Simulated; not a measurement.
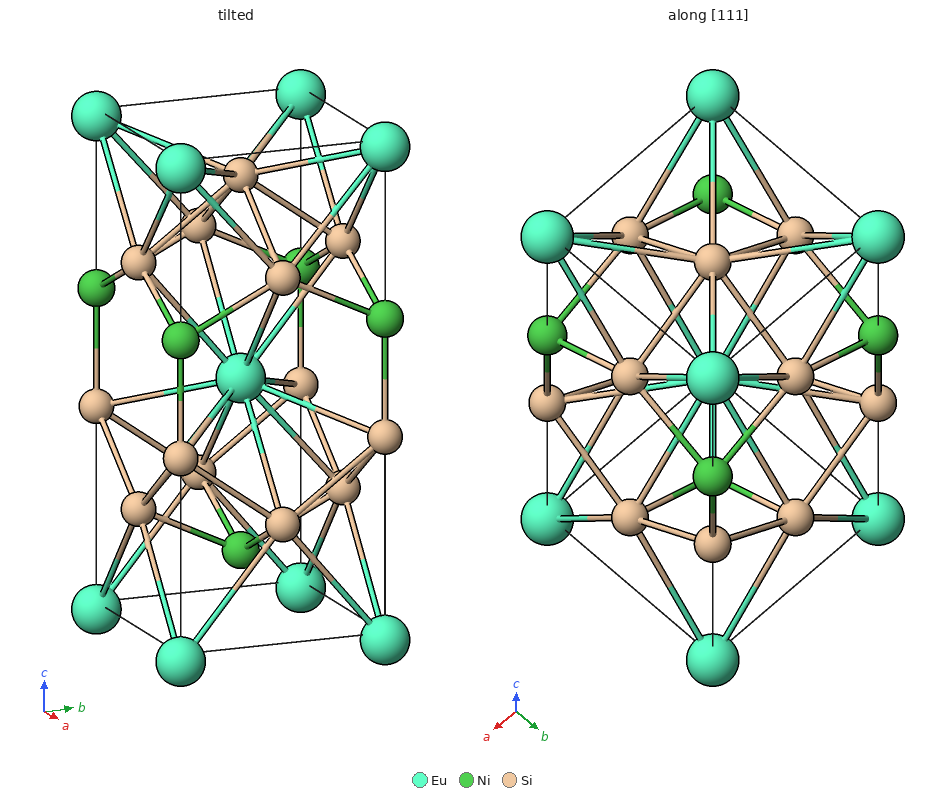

Crystal structure, ball-and-stick style, seen slightly off an axis and along [111]. The edges of the conventional unit cell are marked. Cell: a = 4.146 Å, b = 4.146 Å, c = 9.571 Å, α = 90.00°, β = 90.00°, γ = 90.00°.

- Chemical formula EuSi₃Ni.
- The structure has I4mm (No. 107) symmetry and a body-centred tetragonal lattice.
- In the cell are 2 Eu, 6 Si, 2 Ni, which makes 2 formula units.
- With all contacts inside bonding distance counted, the coordination numbers are Eu 12, Si 8 to 9 (mean 8.3) and Ni 5.

The cell started as a structure based on an entry of the Materials Project, with elements exchanged, so it need not be a known form of the compound. Earlier steps of the study, as a rule a relaxation of our own, may have changed the cell and positions, so they can lie some per cent off the listed ones. It was run through an electronic-structure code as a DFT input.

The PBE single point behind this (25 atoms in its input) needed 75 s on 8 threads of Arm Neoverse V2, with a peak memory of 3.4 GiB. The host was shared, and the program was a development build.
